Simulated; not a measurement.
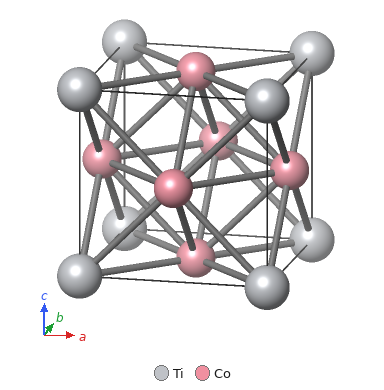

A ball-and-stick picture of a crystal structure, seen slightly off an axis. The parallelepiped is the conventional unit cell.

Bonding distances used: Co–Co up to 2.82 Å, Co–Ti up to 2.82 Å (cut-off distances).

Read off the composition.

Answer. TiCo3. The cell holds 1 Ti, 3 Co, counting shared atoms by their share.

Lattice type?

Answer. Primitive cubic.

Determine the space group.

Answer. Pm-3m (No. 221), with Ti on 1a and Co on 3c.

The structure was taken from a structure as deposited in the Crystallography Open Database. It was relaxed with the program, DFT r2SCAN, scalar-relativistic, plane waves, PAW under a constraint or pressure on the cell, so some stress remains.

At this level of theory the run's own cell isn't at rest (compressed, at 5 GPa), so its distances can differ from those at equilibrium, the more so the softer the solid.

Cost: the run behind this (4 atoms in its input) took 2.7 min (wall time) on one thread of Arm Neoverse V2, with a peak memory of 0.67 GiB. The host was shared, and the program was a development build.
